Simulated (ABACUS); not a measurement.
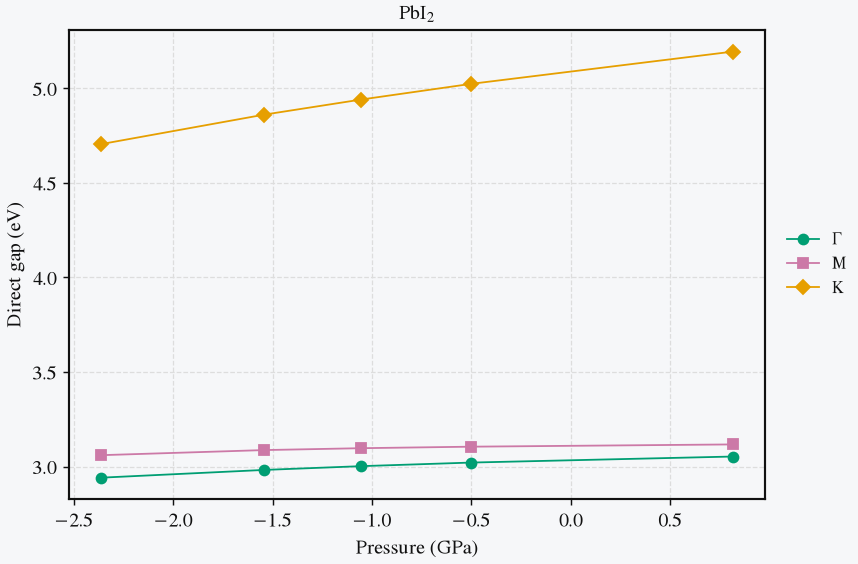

Direct gap at each named k point.

System: CdI2-type PbI2, space group P-3m1, 3 atoms in the cell. The cell is scaled at fixed shape and fractional positions. At 41.79 Å³/atom, a = 4.555 Å, c = 6.977 Å (hexagonal axes). Level of theory: LDA, PseudoDojo NC SR 0.4.1 LDA standard, no spin polarisation, no spin-orbit coupling, 6×6×3 k mesh, 966 eV cutoff, Fermi-Dirac smearing of 0.05 eV; code ABACUS.

> How does each gap move from −2.4 GPa to 0.8 GPa?

Γ rises by 0.11 eV, M rises by 0.06 eV and K rises by 0.50 eV.

> What are the pressure coefficients?

Straight lines through the points have slopes of +35 at Γ, +17 at M and +152 at K (meV per GPa).

The values:
| pressure | Γ (eV) | M (eV) | K (eV) | volume (Å³/atom) |
| --- | --- | --- | --- | --- |
| −2.4 GPa | 2.94 | 3.06 | 4.70 | 44.30 |
| −1.5 GPa | 2.98 | 3.09 | 4.86 | 42.62 |
| −1.1 GPa | 3.00 | 3.10 | 4.94 | 41.79 |
| −0.5 GPa | 3.02 | 3.11 | 5.02 | 40.95 |
| 0.8 GPa | 3.05 | 3.12 | 5.20 | 39.28 |

The smallest gap over all k points computed is 2.23, 2.21, 2.20, 2.19 and 2.16 eV in turn; it lies up to 0.90 eV under the lowest value plotted. Spin-orbit coupling is left out, which matters for Pb and I. A mesh with an odd division misses points of the zone boundary, where a smaller gap can lie.

Wall time of the runs with 3 atoms in the input: LDA equation of state (4 runs), 15 to 16 s each; LDA band structure, 21 s. They ran on 4 MPI ranks of Intel Xeon Platinum 8259CL (Skylake/Cascade Lake). Each time covers all that its run computed. The hosts were shared with other jobs, which can slow a run.
